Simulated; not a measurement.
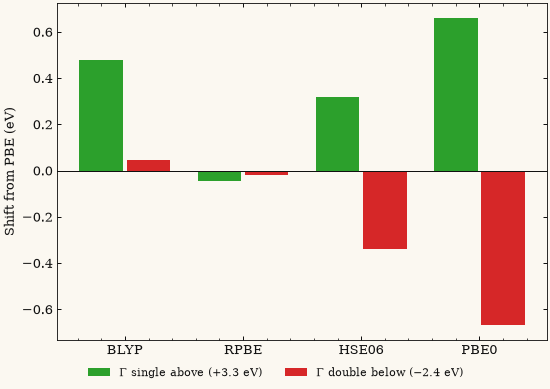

Levels near the Fermi level of Ge, space group I4_1/amd, 2 atoms in the primitive cell (a = 5.149 Å, c = 2.795 Å (tetragonal axes)), a metal, by five methods on one cell, as shifts from PBE. Each level is counted from the Fermi level of its run and named by k point, degeneracy (spin aside) and side; the legend gives its PBE energy.

### Which method departs most from PBE, and how?

PBE0: it moves Γ single above by +0.66 eV and Γ double below by −0.67 eV. Exact exchange pushes filled levels down from the Fermi level and so widens the occupied bands.

| method | Γ single above (eV) | Γ double below (eV) |
| --- | --- | --- |
| BLYP | 3.73 | −2.32 |
| PBE | 3.25 | −2.37 |
| RPBE | 3.21 | −2.38 |
| HSE06 | 3.57 | −2.70 |
| PBE0 | 3.91 | −3.03 |

Settings. BLYP: built-in PAW, 11×11×11 k mesh, 420 eV cutoff, Fermi-Dirac smearing of 0.05 eV. PBE: built-in PAW, 11×11×11 k mesh, 420 eV cutoff, Fermi-Dirac smearing of 0.05 eV. RPBE: built-in PAW, 11×11×11 k mesh, 420 eV cutoff, Fermi-Dirac smearing of 0.05 eV. HSE06: built-in PAW, 8×8×8 k mesh, 420 eV cutoff, Fermi-Dirac smearing of 0.05 eV. PBE0: built-in PAW, 8×8×8 k mesh, 420 eV cutoff, Fermi-Dirac smearing of 0.05 eV. No run carries moments or holds spin-orbit coupling.

This isn't the form of Ge at room conditions, which is diamond. BLYP, RPBE, HSE06 and PBE0: the PAW data sets were made with another functional. HSE06 and PBE0: the k mesh is thin for exact exchange. PBE0: unscreened exact exchange wrongly thins out the states at the Fermi level of a metal. The meshes or smearings differ, which moves the Fermi levels by some hundredths of an eV or more.

Wall times with 2 atoms in the input: PBE single point, 4.3 s on one thread; RPBE band structure, 13 s on 2 threads; BLYP band structure, 15 s on 2 threads; PBE0 single point, 39 s on one NVIDIA H100 GPU, with 2 threads; HSE06 band structure, 1.7 min on one NVIDIA H100 GPU, with 2 threads. They ran on 1 to 2 threads of various AMD EPYC and Intel Xeon processors, plus one NVIDIA H100 GPU for 2 of the runs. This isn't a like-for-like benchmark. The hosts were shared with other jobs. The program was a development build.
